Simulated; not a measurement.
Input file:

```
crystal:
  lattice:
    - [0.0, 3.8735, 3.8735]
    - [3.8735, 0.0, 3.8735]
    - [3.8735, 3.8735, 0.0]
  atoms:
    - { symbol: Ca, position: [0.0, 0.0, 0.0] }
    - { symbol: Au, position: [0.25, 0.25, 0.25] }
    - { symbol: Au, position: [0.625, 0.625, 0.625] }
    - { symbol: Au, position: [0.125, 0.625, 0.625] }
    - { symbol: Au, position: [0.625, 0.625, 0.125] }
    - { symbol: Au, position: [0.625, 0.125, 0.625] }
basis:
  ecutwfc: 420
  fft_grid_basis: typed
kpoints:
  mp_grid: { grid: [8, 8, 8] }
hamiltonian:
  xc: pbe
  pseudopotentials: { kind: paw }
scf:
  occupations: { method: gaussian, width: 0.05 }
output:
  forces: true
  stress: true
  eigenvalues: true
  bader: true
  write_density: true
  volumetric_format: npy
  elf: true
```

Command:

```sh
dft run input.yaml --threads 2 --pin off --max-ram 4096MiB --backend cpu --events-out ev --progress --plain --runs-dir out
```

The picture shows the conventional cell (a = 7.75 Å, b = 7.75 Å, c = 7.75 Å, α = 90.00°, β = 90.00°, γ = 90.00°).

Space group F-43m; the calculation finds a residual pressure of about 5 GPa at this fixed cell.

Level of theory: DFT PBE, scalar-relativistic, plane waves, PAW.

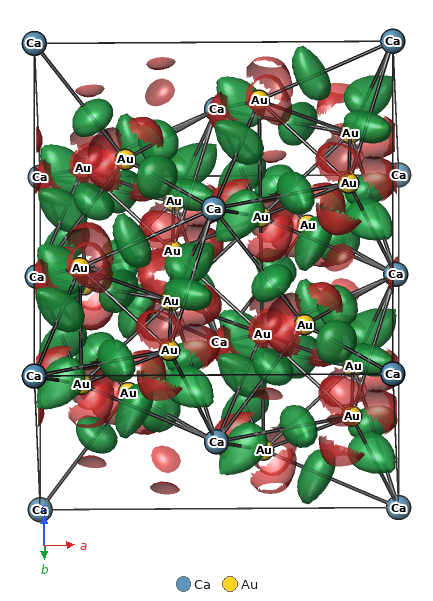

CaAu₅. Density of the crystal less the densities of its Ca sublattice and of the rest (Au), each computed alone with the atoms in place (the rest without spin, the Ca sublattice without): green surfaces at +0.015 and red ones at −0.015 e/Å³, in the conventional cell seen at an oblique angle (the regions close to the nuclei are left out). Cores are masked to 1.0 Å (Ca) and 0.9 Å (Au).

The plotted fields are those of the smooth pseudo-waves, so they aren't physical inside the PAW spheres.

What does the difference density show?

Answer. Over the whole cell, outside the masked cores, the largest gain, 0.03 e/Å³, lies 1.1 Å from a gold nucleus, and the largest loss lies at the edge of the masked core of Au.
About 0.5 e is rearranged for each Ca atom.
By Bader's partition Ca carries +1.44 e, so it gives electrons to the rest. Among metals such charges hang on how the charge between the atoms is shared out.

What is E(crystal) − E(Ca sublattice) − E(rest) for each Ca atom?

Answer. E(crystal) − E(Ca sublattice) − E(rest) is −4.9 eV for each Ca atom (negative: bound). The references are the frozen sublattices, not the elements, so this isn't a formation energy. A moment in a sublattice run without spin would make it less negative.

Run times: 39 s (whole crystal), 27 s (the rest) and 3.3 s (sublattice Ca), on 2 threads of Arm Neoverse N1, on a shared host.
